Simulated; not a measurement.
The coordinates of a crystal:

```yaml
crystal:
  lattice:
    - [5.67460, 0.00000, 0.00000]
    - [-2.83730, 6.34439, 0.00000]
    - [0.00000, 0.00000, 26.41991]
  atoms:
    - { symbol: As, position: [0.10000, 0.70000, 0.28388] }
    - { symbol: Al, position: [0.70000, 0.40000, 0.30789] }
    - { symbol: As, position: [0.80000, 0.10000, 0.33190] }
    - { symbol: Al, position: [0.40000, 0.80000, 0.35592] }
    - { symbol: As, position: [0.50000, 0.50000, 0.37993] }
    - { symbol: Al, position: [0.10000, 0.20000, 0.40395] }
    - { symbol: As, position: [0.20000, 0.90000, 0.42796] }
    - { symbol: Al, position: [0.80000, 0.60000, 0.45197] }
    - { symbol: As, position: [0.90000, 0.30000, 0.47599] }
    - { symbol: Al, position: [0.50000, 0.00000, 0.50000] }
    - { symbol: As, position: [0.60000, 0.70000, 0.52401] }
    - { symbol: Al, position: [0.20000, 0.40000, 0.54803] }
    - { symbol: As, position: [0.30000, 0.10000, 0.57204] }
    - { symbol: Al, position: [0.90000, 0.80000, 0.59605] }
    - { symbol: As, position: [0.00000, 0.50000, 0.62007] }
    - { symbol: Al, position: [0.60000, 0.20000, 0.64408] }
    - { symbol: As, position: [0.70000, 0.90000, 0.66810] }
    - { symbol: Al, position: [0.30000, 0.60000, 0.69211] }
    - { symbol: As, position: [0.40000, 0.30000, 0.71612] }
```

### What would you see if this were drawn?

The compound is Al9As10. With Z = 1, the cell contains 9 Al, 10 As. The contacts within bonding distance build Al9As10 layers parallel to (001).

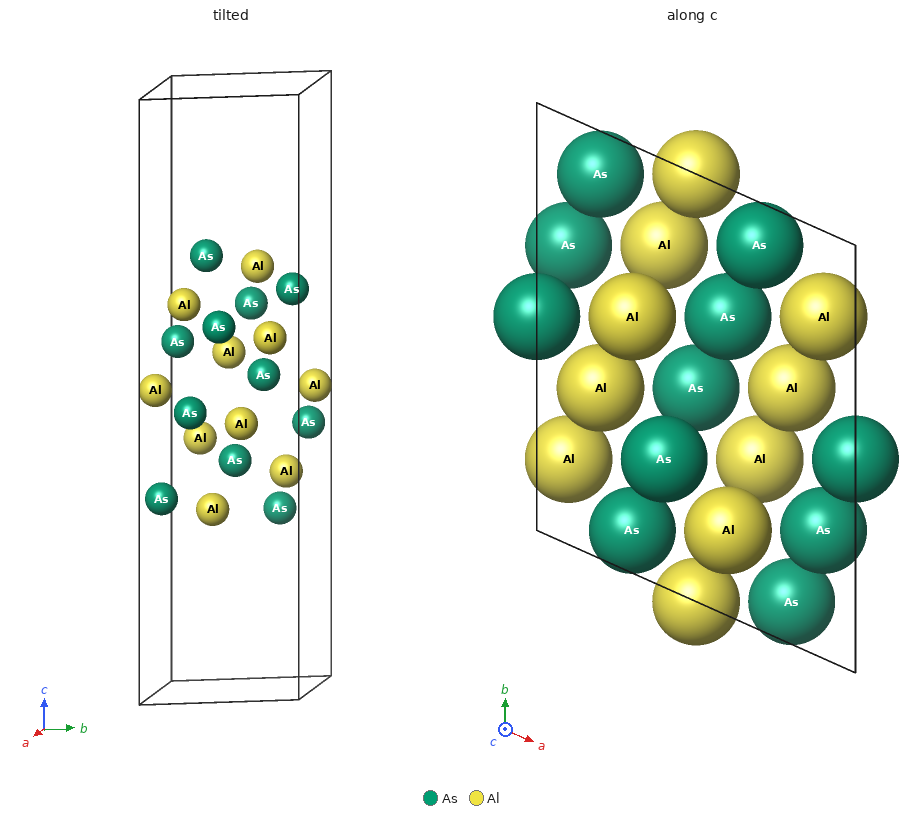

Crystal structure, spheres-only style, seen slightly off an axis and along the c axis. The simulation cell is outlined; an atom on or near a face, edge or corner is repeated at each equivalent position. Colours: aluminium yellow, arsenic teal.

It derives from a structure based on an entry of the Crystallography Open Database, from which, or from its relaxed cell, a slab was cut. Earlier steps of the study, as a rule a relaxation of our own, may have changed the cell and positions, so they can lie some per cent off the listed ones. The program was used for an electronic-structure calculation on it.

At this level of theory the run's own cell isn't at rest (forces up to 1.7 eV/Å), so its distances can differ from those at equilibrium, the more so the softer the solid.

Cost: the PBEsol single point behind this (19 atoms in its input) took 27 s of wall time on 2 threads of AMD EPYC 9R45 (Zen 5), with a peak memory of 1.9 GiB. Launch command: `dft run input.yaml --threads 2 --pin off --max-ram 5120MiB --backend cpu --events-out ev --progress --plain --runs-dir out`. The host was shared, and the program was a development build.
